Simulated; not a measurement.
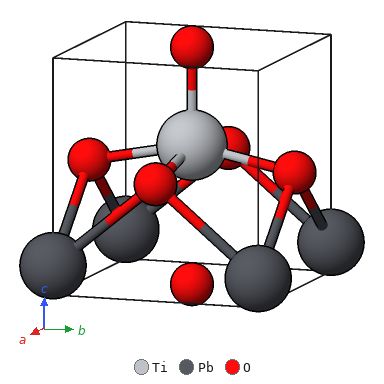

System: TiPbO₃, space group P4mm (No. 99). The picture shows the cell.

Starting cell:
```
CELL_PARAMETERS angstrom
3.85895 0.00000 0.00000
0.00000 3.85895 0.00000
0.00000 0.00000 4.26787
ATOMIC_POSITIONS crystal
Ti 0.50000 0.50000 0.58306
Pb 0.00000 0.00000 0.12341
O 0.00000 0.50000 0.49403
O 0.50000 0.00000 0.49403
O 0.50000 0.50000 0.99567
```

One of the inputs:
```
crystal:
  lattice:
    - [3.8589475442, 0.0, 0.0]
    - [0.0, 3.8589475442, 0.0]
    - [0.0, 0.0, 4.2678746833]
  atoms:
    - { symbol: Ti, position: [0.5, 0.5, 0.5830608205] }
    - { symbol: Pb, position: [0.0, 0.0, 0.1234081438] }
    - { symbol: O, position: [0.0, 0.5, 0.4940329032] }
    - { symbol: O, position: [0.5, 0.0, 0.4940329032] }
    - { symbol: O, position: [0.5, 0.5, 0.9956652393] }
basis:
  ecutwfc: 420
kpoints:
  mp_grid: { grid: [8, 8, 6] }
hamiltonian:
  xc: pbesol
scf:
  occupations: { method: gaussian, width: 0.02 }
output:
  forces: true
  stress: true
  eigenvalues: true
```

Run as:
```bash
dft run input.yaml --threads 1 --pin off --max-ram 2560MiB --backend cpu --events-out ev --progress --plain --runs-dir out
```

Calculation: energy, stress and cell of a relaxed crystal along a series of strains, atoms and what the cell freedom names relaxed within the symmetry; stress is positive in compression; plane waves with PAW datasets, Γ-centred k mesh; energies extrapolated to zero smearing. Level: PBEsol, no spin polarisation.

- wave cutoff: 420 eV
- k mesh: 8×8×6
- occupations: Gaussian
- smearing width: 0.02 eV
- strain kind: stretch along c with a and b held
- cell freedom: cell held, only c stretched

Describe the result: the energy change and stress zz against strain. The strain takes the values −3, −2, −1, 0, 1, 2, 3 %.

The energy change is 1.72 meV/atom at strain −3 % and 1.36 meV/atom at 3 %; the lowest computed point is at strain 0 % (0.00 meV/atom), and no other minimum shows. The stress zz falls from 1.63 GPa at strain −3 % to −1.10 GPa at 3 %, and changes sign near 0 %.

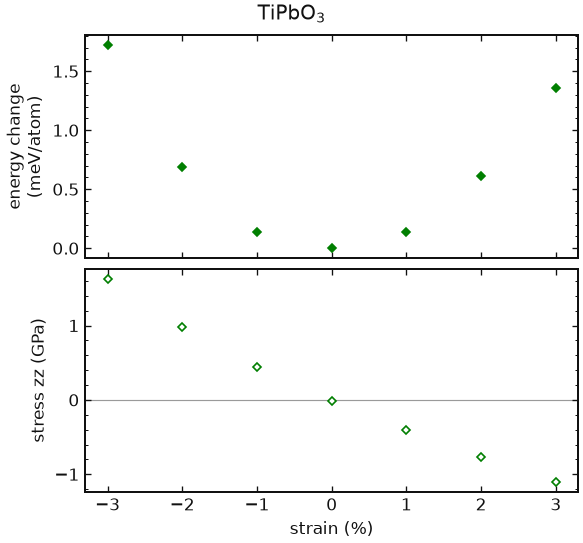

Wall times with 5 atoms in the input: PBEsol single point, 10 s on one thread of Arm Neoverse V2; PBEsol relaxation (6 runs), 24 to 29 s each on one thread of Intel Xeon 6975P-C (Granite Rapids). This isn't a like-for-like benchmark. The hosts were shared, so the times are rough. The program was a development build.
